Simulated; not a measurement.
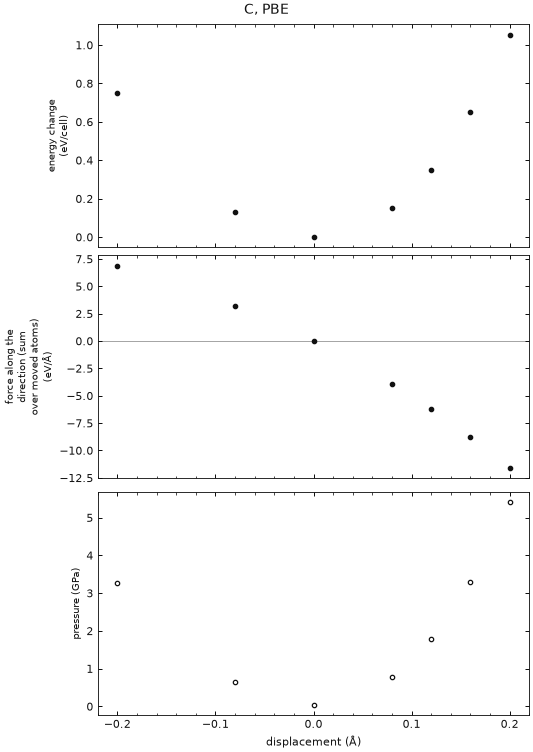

The plot gives the computed energy change, force along the direction (sum over moved atoms) and pressure against displacement for C, space group Fd-3m (No. 227).

Structure:
```xyz
8
Lattice="3.5715 0.0000 0.0000 0.0000 -3.5715 0.0000 0.0000 0.0000 -3.5715" Properties=species:S:1:pos:R:3 pbc="T T T"
C     1.7857    0.0000    0.0000
C     0.0000   -1.7857    0.0000
C     0.0000    0.0000   -1.7857
C     1.7857   -1.7857   -1.7857
C     2.6786   -2.6786   -2.6786
C     0.8929   -0.8929   -2.6786
C     0.8929   -2.6786   -0.8929
C     2.6786   -0.8929   -0.8929
```

Computed with an electronic-structure code: one atom of a crystal moved along a line, all else fixed, by plane-wave density functional theory with PAW datasets, free energies less that of the undisturbed cell, pressure positive in compression; scalar-relativistic. Level: PBE, no spin polarisation.

| setting | value |
| --- | --- |
| wave cutoff | 420 eV |
| k mesh | 6×6×6 |
| occupations | Gaussian |
| smearing width | 0.05 eV |
| k shift | (0, 0, 0) (mesh steps) |
| start | relaxed |
| moved atom | 1 |
| direction | (0.5774, 0.5774, 0.5774) (Cartesian unit vector) |

The points at displacement −0.16 Å, −0.12 Å and −0.04 Å are left out of the plot. What values does the calculation give there?

```
displacement (Å)  energy change (eV/cell)  force along the direction (sum over moved atoms) (eV/Å)  pressure (GPa)
           -0.16                     0.49                                                      5.8           2.208
           -0.12                     0.29                                                      4.6           1.325
           -0.04                     0.03                                                      1.7           0.199
```

Run times: 10 of the runs behind this (PBE single point; inputs of 8 atoms) took 1.4 to 2.9 s of wall time each (median 2.6 s), on one thread of Arm Neoverse V2. Launch command: `dft run input.yaml --threads 1 --pin off --max-ram 2560MiB --backend cpu --events-out ev --progress --plain --runs-dir out`. The hosts were shared, and the program was a development build.
